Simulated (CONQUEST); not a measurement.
## Run report: ZnS, converge calculation (part 2 of 2)

The same run, continued: ZnS (4 atoms in the cell); Kohn-Sham DFT of a periodic cell, PBE, PseudoDojo NC PBE, no spin polarisation (CONQUEST 1.3); 1×1×1 k-mesh. The structure derives from an entry of the Crystallography Open Database. It belongs to a series of runs on one base structure; here: l_range = 10. The settings are looser than a standard set-up, so the numbers are not reference values.

Geometry of the input (Å; fractional positions):
```
3.8212  0.0000  0.0000
0.0000  3.8212  0.0000
0.0000  0.0000  5.4040
Zn 0.4658  0.0219  0.7736
Zn 0.9658  0.5219  0.2736
S  0.4952  0.4864  0.5090
S  0.9952  0.9864  0.0090
```

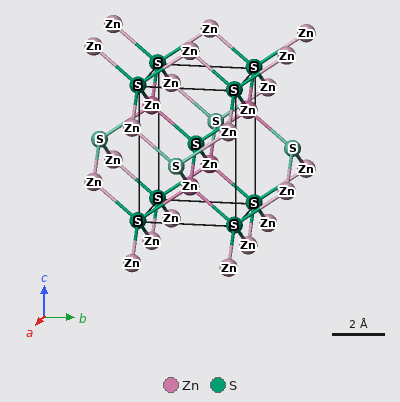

Figure 1. The structure (ball-and-stick view of the cell of the calculation, seen slightly off an axis; neighbours outside the cell are drawn fainter).

### Log, continued
```
    earlyDM: starting
    earlyDM: iteration:   1 Energy:       -70.092854 Ha Residual:     0.373894E-02
    earlyDM: dE        -0.000165 Ha linearity:         0.010160
    earlyDM: iteration:   2 Energy:       -70.093020 Ha Residual:     0.369547E-02
    earlyDM: transition to lateDM after   2 iterations
    lateDM:  iteration:   1 Energy:       -70.093020 Ha Residual:     0.368589E-02
    lateDM: R2 is     0.603549E-01
    lateDM: Residual before electron gradient correction:     0.138108E-02
    lateDM: New residual:     0.135607E-02
    lateDM:  iteration:   2 Energy:       -70.105063 Ha Residual:     0.135607E-02
    lateDM: R2 is     0.307572E-01
    lateDM: Residual before electron gradient correction:     0.859069E-03
    lateDM: New residual:     0.831636E-03
    lateDM:  iteration:   3 Energy:       -70.106539 Ha Residual:     0.831636E-03
    lateDM: R2 is     0.261454E-01
    lateDM: Residual before electron gradient correction:     0.438794E-03
    lateDM: New residual:     0.405187E-03
    lateDM:  iteration:   4 Energy:       -70.107490 Ha Residual:     0.405187E-03
    lateDM: R2 is     0.185839E-01
    lateDM: Residual before electron gradient correction:     0.301863E-03
    lateDM: New residual:     0.264437E-03
    lateDM:  iteration:   5 Energy:       -70.107762 Ha Residual:     0.264437E-03
    lateDM: R2 is     0.153352E-01
    lateDM: Residual before electron gradient correction:     0.249345E-03
    lateDM: New residual:     0.206870E-03
    lateDM:  iteration:   6 Energy:       -70.107925 Ha Residual:     0.206870E-03
    lateDM: R2 is     0.133208E-01
    lateDM: Residual before electron gradient correction:     0.187649E-03
    lateDM: New residual:     0.131825E-03
    lateDM:  iteration:   7 Energy:       -70.108201 Ha Residual:     0.131825E-03
    lateDM: R2 is     0.100332E-01
    lateDM: Residual before electron gradient correction:     0.142501E-03
    lateDM: New residual:     0.712176E-04
    lateDM:  iteration:   8 Energy:       -70.108399 Ha Residual:     0.712176E-04
    lateDM: R2 is     0.766840E-02
    lateDM: Residual before electron gradient correction:     0.128150E-03
    lateDM: New residual:     0.517967E-04
    lateDM:  iteration:   9 Energy:       -70.108466 Ha Residual:     0.517967E-04
    lateDM: R2 is     0.648925E-02
    lateDM: Residual before electron gradient correction:     0.110246E-03
    lateDM: New residual:     0.284413E-04
    lateDM:  iteration:  10 Energy:       -70.108545 Ha Residual:     0.284413E-04
    lateDM: R2 is     0.491828E-02
    lateDM: Residual before electron gradient correction:     0.100759E-03
    lateDM: New residual:     0.142705E-04
    lateDM:  iteration:  11 Energy:       -70.108579 Ha Residual:     0.142705E-04
    lateDM: R2 is     0.347409E-02
    lateDM: Residual before electron gradient correction:     0.987461E-04
    lateDM: New residual:     0.947759E-05
    lateDM:  iteration:  12 Energy:       -70.108589 Ha Residual:     0.947759E-05
    lateDM: R2 is     0.279295E-02
    lateDM: Residual before electron gradient correction:     0.992315E-04
    lateDM: New residual:     0.558076E-05
    lateDM:  iteration:  13 Energy:       -70.108599 Ha Residual:     0.558076E-05
    lateDM: R2 is     0.208416E-02
    lateDM: Residual before electron gradient correction:     0.101318E-03
    lateDM: New residual:     0.340656E-05
    lateDM:  iteration:  14 Energy:       -70.108604 Ha Residual:     0.340656E-05
    lateDM: R2 is     0.164416E-02
    lateDM: Residual before electron gradient correction:     0.103445E-03
    lateDM: New residual:     0.217873E-05
    lateDM:  iteration:  15 Energy:       -70.108607 Ha Residual:     0.217873E-05
    lateDM: R2 is     0.132156E-02
    lateDM: Residual before electron gradient correction:     0.104583E-03
    lateDM: New residual:     0.145834E-05
    lateDM:  iteration:  16 Energy:       -70.108609 Ha Residual:     0.145834E-05
    lateDM: R2 is     0.109833E-02
    lateDM: Residual before electron gradient correction:     0.104714E-03
    lateDM: New residual:     0.992874E-06

    lateDM: reached residual of     0.992874E-06 after  16 iterations

          Harris-Foulkes Energy            :      -439.982384498175691 Ha
          (TS=0 as O(N) or entropic contribution is negligible)
          DFT Total Energy                 :      -439.964708557781535 Ha
          Total number of electrons        :        52.000010293403456
    PulayMixSC: Pulay iteration     2 residual:              0.10818E-02

    FindDM: tol:    0.0000010000  number of L iterations:    60

    earlyDM: starting
    earlyDM: iteration:   1 Energy:       -70.743980 Ha Residual:     0.881657E-03
    earlyDM: dE        -0.000037 Ha linearity:         0.010158
    earlyDM: iteration:   2 Energy:       -70.744017 Ha Residual:     0.872012E-03
    earlyDM: transition to lateDM after   2 iterations
    lateDM:  iteration:   1 Energy:       -70.744017 Ha Residual:     0.825746E-03
    lateDM: R2 is     0.285668E-01
    lateDM: Residual before electron gradient correction:     0.330410E-03
    lateDM: New residual:     0.269214E-03
    lateDM:  iteration:   2 Energy:       -70.746829 Ha Residual:     0.269214E-03
    lateDM: R2 is     0.170393E-01
    lateDM: Residual before electron gradient correction:     0.217585E-03
    lateDM: New residual:     0.151834E-03
    lateDM:  iteration:   3 Energy:       -70.747089 Ha Residual:     0.151834E-03
    lateDM: R2 is     0.106921E-01
    lateDM: Residual before electron gradient correction:     0.158669E-03
    lateDM: New residual:     0.825414E-04
    lateDM:  iteration:   4 Energy:       -70.747228 Ha Residual:     0.825414E-04
    lateDM: R2 is     0.826858E-02
    lateDM: Residual before electron gradient correction:     0.138313E-03
    lateDM: New residual:     0.556246E-04
    lateDM:  iteration:   5 Energy:       -70.747286 Ha Residual:     0.556246E-04
    lateDM: R2 is     0.692472E-02
    lateDM: Residual before electron gradient correction:     0.130198E-03
    lateDM: New residual:     0.425469E-04
    lateDM:  iteration:   6 Energy:       -70.747327 Ha Residual:     0.425469E-04
    lateDM: R2 is     0.600417E-02
    lateDM: Residual before electron gradient correction:     0.123516E-03
    lateDM: New residual:     0.288872E-04
    lateDM:  iteration:   7 Energy:       -70.747384 Ha Residual:     0.288872E-04
    lateDM: R2 is     0.485671E-02
    lateDM: Residual before electron gradient correction:     0.120458E-03
    lateDM: New residual:     0.177380E-04
    lateDM:  iteration:   8 Energy:       -70.747427 Ha Residual:     0.177380E-04
    lateDM: R2 is     0.402554E-02
    lateDM: Residual before electron gradient correction:     0.120059E-03
    lateDM: New residual:     0.119036E-04
    lateDM:  iteration:   9 Energy:       -70.747446 Ha Residual:     0.119036E-04
    lateDM: R2 is     0.312637E-02
    lateDM: Residual before electron gradient correction:     0.120712E-03
    lateDM: New residual:     0.618013E-05
    lateDM:  iteration:  10 Energy:       -70.747463 Ha Residual:     0.618013E-05
    lateDM: R2 is     0.215655E-02
    lateDM: Residual before electron gradient correction:     0.121004E-03
    lateDM: New residual:     0.394555E-05
    lateDM:  iteration:  11 Energy:       -70.747468 Ha Residual:     0.394555E-05
    lateDM: R2 is     0.176522E-02
    lateDM: Residual before electron gradient correction:     0.120817E-03
    lateDM: New residual:     0.221743E-05
    lateDM:  iteration:  12 Energy:       -70.747473 Ha Residual:     0.221743E-05
    lateDM: R2 is     0.134101E-02
    lateDM: Residual before electron gradient correction:     0.121089E-03
    lateDM: New residual:     0.148792E-05
    lateDM:  iteration:  13 Energy:       -70.747475 Ha Residual:     0.148792E-05
    lateDM: R2 is     0.111410E-02
    lateDM: Residual before electron gradient correction:     0.122008E-03
    lateDM: New residual:     0.107380E-05
    lateDM:  iteration:  14 Energy:       -70.747476 Ha Residual:     0.107380E-05
    lateDM: R2 is     0.948607E-03
    lateDM: Residual before electron gradient correction:     0.123688E-03
    lateDM: New residual:     0.648474E-06

    lateDM: reached residual of     0.648474E-06 after  14 iterations

          Harris-Foulkes Energy            :      -439.969364247838371 Ha
          (TS=0 as O(N) or entropic contribution is negligible)
          DFT Total Energy                 :      -439.969314345712519 Ha
          Total number of electrons        :        52.000017510531343
    PulayMixSC: Pulay iteration     3 residual:              0.90042E-04

    FindDM: tol:    0.0000010000  number of L iterations:    60

    earlyDM: starting
    earlyDM: iteration:   1 Energy:       -70.642270 Ha Residual:     0.121992E-03
    earlyDM: dE        -0.000000 Ha linearity:         0.009579
    earlyDM: iteration:   2 Energy:       -70.642270 Ha Residual:     0.121877E-03
    earlyDM: transition to lateDM after   2 iterations
    lateDM:  iteration:   1 Energy:       -70.642270 Ha Residual:     0.129929E-05
    lateDM: R2 is     0.110699E-02
    lateDM: Residual before electron gradient correction:     0.121481E-03
    lateDM: New residual:     0.101232E-05
    lateDM:  iteration:   2 Energy:       -70.642271 Ha Residual:     0.101232E-05
    lateDM: R2 is     0.982250E-03
    lateDM: Residual before electron gradient correction:     0.121101E-03
    lateDM: New residual:     0.760932E-06

    lateDM: reached residual of     0.760932E-06 after   2 iterations

          Harris-Foulkes Energy            :      -439.969316529745981 Ha
          (TS=0 as O(N) or entropic contribution is negligible)
          DFT Total Energy                 :      -439.969315578802082 Ha
          Total number of electrons        :        52.000019437830240
    PulayMixSC: Pulay iteration     4 residual:              0.90326E-05
    PulayMixSC: Reached SCF tolerance of  0.90326E-05 after      4 iterations
      | Number of electrons      =        52.000019
      |* band energy as 2Tr[K.H] =       -70.642271284867888 Ha
      |  screened ion-ion energy =      -377.008150896246320 Ha
      |  Ha correction           =         2.165557243485132 Ha
      |  XC correction           =         5.516014158586806 Ha
      |* Harris-Foulkes energy   =      -439.969316529745981 Ha
      |* DFT total energy        =      -439.969315578802082 Ha
      |  estimated accuracy      =        -0.000000950943900 Ha

    force: Forces on atoms (Ha/a0)
    force:  Atom   X              Y              Z
    force:     1   0.0265577379  -0.0123240360  -0.0121336601
    force:     2   0.0265577379  -0.0123240360  -0.0121336601
    force:     3  -0.0233071322   0.0151097969   0.0120862987
    force:     4  -0.0233071322   0.0151097969   0.0120862987

    force: Maximum force :        0.02655774(Ha/a0) on atom         2 in x direction
    force: Force Residual:        0.03100023 Ha/a0
    force: Total stress:        -21.31986954    -1.03039877     5.99884513 GPa
                            -1.03041585   -13.88890107     5.05423506
                             5.99879008     5.05424325   -18.20443580
    force: Average pressure:     17.80440214 GPa

    force: Finished force
    get_E_and_F: Change in energy during last step of electronic optimisation:  0.47718E-04

    BIBLIOGRAPHY: Please consider citing the following references in the conquest.bib file

    CONQUEST:         Bowler2002pt, Miyazaki2004, Nakata2020
    Basis:            Bowler2019
    DM:               Bowler:1999if, Bowler2001, Bowler2010
    Pseudopotentials: Hamann2013, Bowler2019
    XC functional:    Perdew1996

    Warnings written to file Conquest_warnings; please check
```

### File coords.dat
```
    7.2210310030     0.0000000000     0.0000000000
    0.0000000000     7.2210310030     0.0000000000
    0.0000000000     0.0000000000    10.2120799775
4
  0.4658165000   0.0219025000   0.7735985000 1 T T T
  0.9658165000   0.5219025000   0.2735985000 1 T T T
  0.4951540000   0.4864280000   0.5090090000 2 T T T
  0.9951540000   0.9864280000   0.0090090000 2 T T T
```

### Key numbers

| quantity | value |
| --- | --- |
| outcome | converged |
| space group (tolerance 0.01 Å) | P1 (1) |
| electrons treated | 52 |
| free energy | −11972.1750 eV |
| pressure | 17.80 GPa |
| largest force (length of the vector) | 1.630 eV/Å |
| hardware | 1 thread of AMD EPYC (Zen 3), 24 GiB of memory available, shared host |

### Remarks

Settings chosen away from the usual ones: l_range = 10. The settings depart from the standard set-up of this series, which can bear on the numbers. Further notes kept with the run: set_dimensions: S range greater than L ! 13.238556838833 10.000000000000. Points of doubt noted for this run: small atomic basis.
